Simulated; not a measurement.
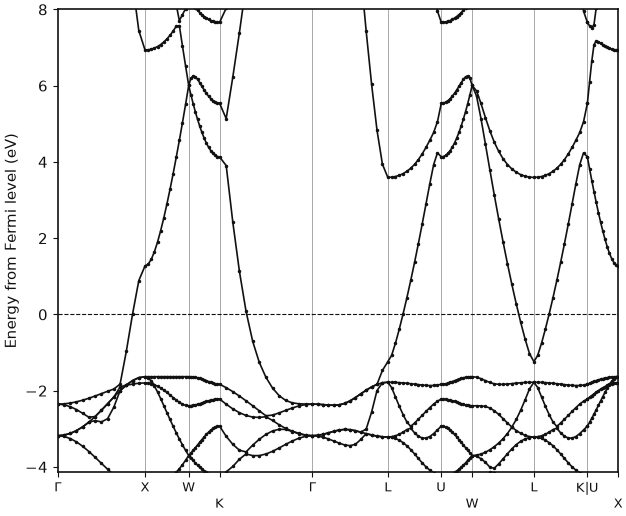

Band structure. Energies are counted from the Fermi level.

What lattice type does the k path imply?

Answer. A face-centred cubic lattice: the path Γ–X–W–K–Γ–L–U–W–L–K|U–X runs through the special points of its Brillouin zone.

Structure: fcc Cu, space group Fm-3m (No. 225), 1 atom in the primitive cell; cubic a = 3.615 Å.

Method: RPBE, built-in PAW, no spin polarisation, no spin-orbit coupling, 13×13×13 k mesh, 420 eV cutoff, Fermi-Dirac smearing of 0.05 eV.

Does this material conduct, going by its bands?

Answer. A metal: 1 band crosses the Fermi level along this path.

Which levels at W lie nearest to the Fermi level?

Answer. At W the nearest levels lie 1.63 eV below and 6.01 eV above the Fermi level.

On which lines of the path do bands cross the Fermi level?

Answer. Bands cross the Fermi level on Γ–X, K–Γ, L–U, W–L and L–K, and not on X–W, W–K, Γ–L, U–W and U–X.

The PAW data sets were made with another functional. The cell is at 7 GPa in this functional.

The RPBE band structure behind this needed 1.9 s on 2 threads of Arm Neoverse N1, with a peak memory of 0.26 GiB. Launch command: `dft run input.yaml --threads 2 --pin off --max-ram 5632MiB --backend cpu --events-out ev --progress --plain --runs-dir out`. The host was shared, and the program was a development build.
